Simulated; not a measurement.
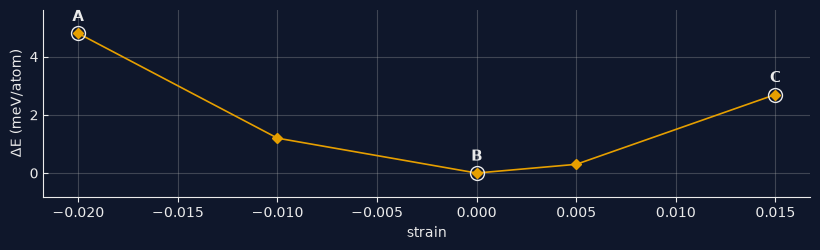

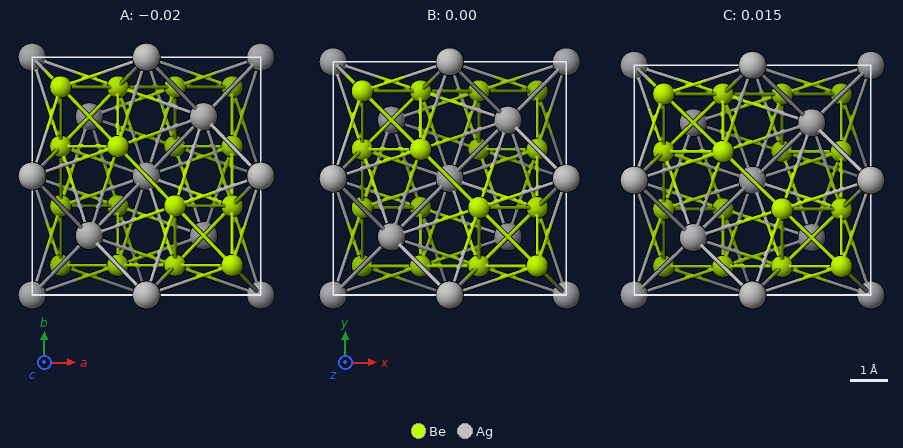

A crystal of Be₂Ag (Fd-3m): the cell is strained along x and oppositely along y, with the atoms kept at their fractional coordinates. x, y and z are the Cartesian axes of the input. The lettered frames are marked on the plot. Style: ball-and-stick. Shown: the conventional cell (4 times the calculation's cell), along the c axis. Lengths and directions refer to the drawn axes.

The calculation used an electronic-structure code, DFT PBEsol, scalar-relativistic, plane waves, PAW. (plane-wave cutoff 420 eV; k-point mesh 14 × 14 × 14; occupations gaussian; smearing width 0.15 eV; no spin polarisation). Energies (free energies at the smearing named) are counted from the relaxed crystal.

> What does the scan show?

The lowest computed point lies at the strain 0.00 (0.00 meV/atom). The end points stand at 4.80 meV/atom (−0.02) and 2.70 meV/atom (0.015). The curvature at zero strain, (1/V) d²E/dε², is about 360 GPa; it is C₁₁ + C₂₂ − 2C₁₂ with clamped ions. The distortion takes the space group from Fd-3m to Fddd. At the strain −0.02 the cell of the drawing goes a 6.340 → 6.214 Å, b 6.340 → 6.467 Å.

The computed points:

| strain | ΔE (meV/atom) |
| --- | --- |
| −0.020 | 4.80 |
| −0.010 | 1.20 |
| 0.000 | 0.00 |
| 0.005 | 0.30 |
| 0.015 | 2.70 |

Timing: 5 of the runs behind this (PBEsol single point; inputs of 6 atoms) took 7.2 to 30 s of wall time each (median 30 s), on one thread of Arm Neoverse V2. Launch command: `dft run input.yaml --threads 1 --pin off --max-ram 2560MiB --backend cpu --events-out ev --progress --plain --runs-dir out`. The hosts were shared, so the times are rough. The program was a development build.
